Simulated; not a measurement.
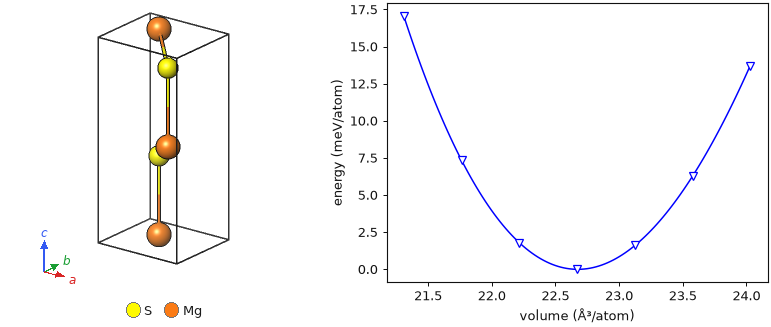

Plotted: energy against volume for MgS, space group P6_3mc (No. 186). The conventional cell is drawn beside the plot.

Structure:
```
S Mg
1.0
     4.03462    0.00000    0.00000
    -2.01731    3.49409    0.00000
     0.00000    0.00000    6.43229
S Mg
2 2
Direct
  0.66667 0.33333 0.87924
  0.33333 0.66667 0.37924
  0.33333 0.66667 0.99575
  0.66667 0.33333 0.49575
```

How it was computed, with an electronic-structure code: plane-wave DFT, no spin polarisation; energies at scaled volumes of the given cell, shape and fractions fixed, counted from the fit's minimum, third-order Birch-Murnaghan fit. Level: r2SCAN.

```
       setting        value
        k mesh        8×8×4
   occupations  Fermi–Dirac
smearing width      0.05 eV
    potentials   built-in PAW
   wave cutoff       500 eV
density cutoff      2000 eV
```

From this curve and the settings, what does the calculation give for the pressure at the same points?

The pressure falls from 4.21 GPa at volume 21.31 Å³/atom to −3.09 GPa at 24.03 Å³/atom, and changes sign near 22.67 Å³/atom.

```json
{"volume (Å³/atom)": "21.31", "pressure (GPa)": "4.21"}
{"volume (Å³/atom)": "21.76", "pressure (GPa)": "2.67"}
{"volume (Å³/atom)": "22.22", "pressure (GPa)": "1.27"}
{"volume (Å³/atom)": "22.67", "pressure (GPa)": "0.01"}
{"volume (Å³/atom)": "23.12", "pressure (GPa)": "-1.13"}
{"volume (Å³/atom)": "23.58", "pressure (GPa)": "-2.16"}
{"volume (Å³/atom)": "24.03", "pressure (GPa)": "-3.09"}
```

Keep in mind: the atomic fractions, and in a volume scan the shape, are frozen while scaling, which makes layered, chain and framework solids too stiff.

Timing: a run of the r2SCAN equation of state behind this (4 atoms in its input) took 36 s on 2 threads of Arm Neoverse V2. The host was shared, and the program was a development build.
